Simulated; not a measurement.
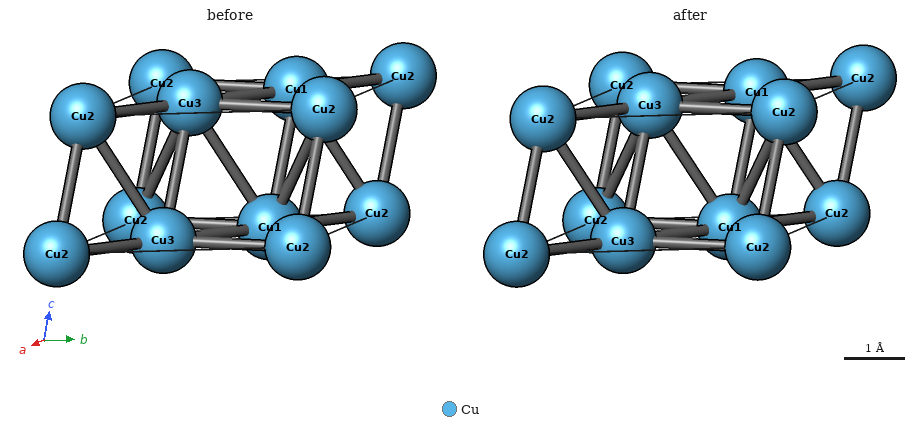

The structure of a crystal of Cu (set up in R-3m) before (left) and after (right) a relaxation, at one scale.

A ball-and-stick model of the cell of the calculation, seen slightly off an axis.

Case: film's bulk on the substrate's plane, third vector and atoms relaxed.

All numbers below come from DFT LDA, scalar-relativistic, plane waves, PAW. Settings: plane-wave cutoff 420 eV; k-point mesh 9 × 9 × 16; occupations gaussian; smearing width 0.1 eV; no spin polarisation; cell relaxed at fixed a, b, gamma; force threshold 0.01 eV/Å; at most 50 steps.

> Describe what moved and what it gained.

No atom moves by more than 0.005 Å relative to the cell. Cell: a = b unchanged at 4.121 Å, c 2.545 → 2.512 Å (−1.3 %), α 74.3° → 74.1°, β 122.7° → 123.3°. Volume −2.0 %. Near-neighbour distances that change, for instance: Cu1–Cu1 2.545 → 2.512 Å. The space group, which depends on the tolerance, stays R-3m (No. 166). The energy falls by 4.4 meV per atom in 3 accepted moves (4 points after the start). All forces vanish by symmetry, so only the cell relaxes. Pressure: 9.80 GPa at the start and 13.72 GPa at the end. The SCF was repeated once at an unchanged geometry on a basis and grid sized afresh for the cell, which shifted the energy by 0.2 meV per atom at most. Cost: 24 s on 4 threads of Intel(R) Xeon(R) Platinum 8259CL CPU @ 2.50GHz (Skylake/Cascade Lake), with other jobs on the host, peak memory 0.67 GiB.
